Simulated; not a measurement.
```cif
data_structure
_symmetry_space_group_name_H-M 'P 1'
_symmetry_Int_Tables_number 1
_cell_length_a 7.9570
_cell_length_b 7.9570
_cell_length_c 7.8485
_cell_angle_alpha 90.000
_cell_angle_beta 90.000
_cell_angle_gamma 120.000
_cell_volume 430.34
loop_
_atom_site_label
_atom_site_type_symbol
_atom_site_fract_x
_atom_site_fract_y
_atom_site_fract_z
_atom_site_occupancy
Si1 Si 0.54866 0.66667 0.16667 1
Si2 Si 0.21533 0.00000 0.50000 1
Si3 Si 0.88200 0.33333 0.83333 1
Si4 Si 0.33333 0.88200 0.16667 1
Si5 Si 0.00000 0.21533 0.50000 1
Si6 Si 0.66667 0.54866 0.83333 1
Si7 Si 0.11800 0.45134 0.16667 1
Si8 Si 0.78467 0.78467 0.50000 1
Si9 Si 0.45134 0.11800 0.83333 1
O1 O 0.14291 0.66667 0.16667 1
O2 O 0.80958 0.00000 0.50000 1
O3 O 0.47624 0.33333 0.83333 1
O4 O 0.33333 0.47624 0.16667 1
O5 O 0.00000 0.80958 0.50000 1
O6 O 0.66667 0.14291 0.83333 1
O7 O 0.52376 0.85709 0.16667 1
O8 O 0.19042 0.19042 0.50000 1
O9 O 0.85709 0.52376 0.83333 1
O10 O 0.00000 0.33396 0.00000 1
O11 O 0.66667 0.66730 0.33333 1
O12 O 0.33333 0.00063 0.66667 1
O13 O 0.66604 0.66604 0.00000 1
O14 O 0.33270 0.99937 0.33333 1
O15 O 0.99937 0.33270 0.66667 1
O16 O 0.33396 0.00000 0.00000 1
O17 O 0.00063 0.33333 0.33333 1
O18 O 0.66730 0.66667 0.66667 1
```

Space group R32; a cell that goes back to a database of computed crystals (as listed there, or changed since), not necessarily the ambient phase.

Level of theory: DFT r2SCAN, scalar-relativistic, plane waves, PAW.

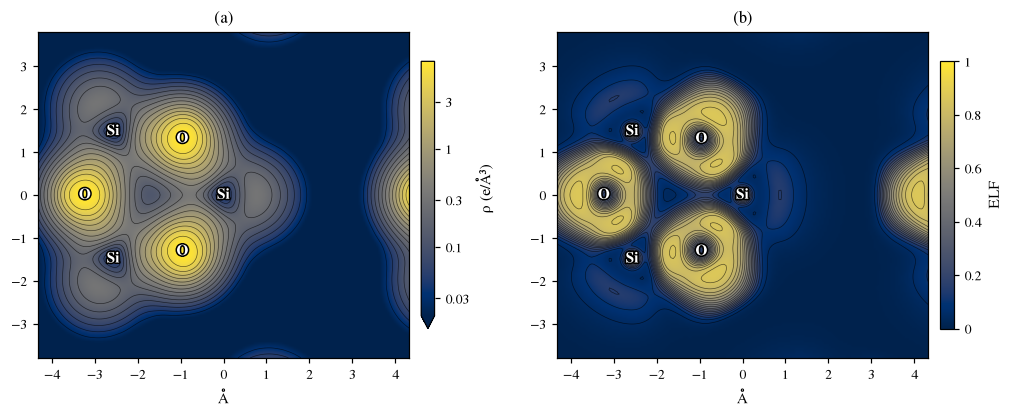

SiO2. (a) valence electron density; (b) ELF on the (001) plane of the conventional cell.

Core electrons are frozen (PAW), and the valence fields are smoothed inside the atomic spheres.

What does the map show?

Atoms in the plane: Si and O.
Si–O (1.62 Å): ρ is about 1.2 e/Å³ halfway; the ELF peaks at about 0.85 between the atoms: a short, strongly polar bond.
The density dies away to nearly zero in the voids.
The ELF also peaks beside O, away from the bonds: lone-pair regions.

Metal or insulator at this level of theory?

It is gapped, with a Kohn–Sham gap of 6.4 eV at the computed k-points (the band edges may lie off the mesh, which would make the gap smaller).

The r2SCAN single point behind this (9 atoms in its input) took 13 s of wall time on 2 threads of Intel Xeon Platinum 8488C (Sapphire Rapids), with a peak memory of 0.7 GiB. Launch command: `dft run input.yaml --threads 2 --pin off --max-ram 5120MiB --backend cpu --events-out ev --progress --plain --runs-dir out`. The host was shared with other jobs. The program was a development build.
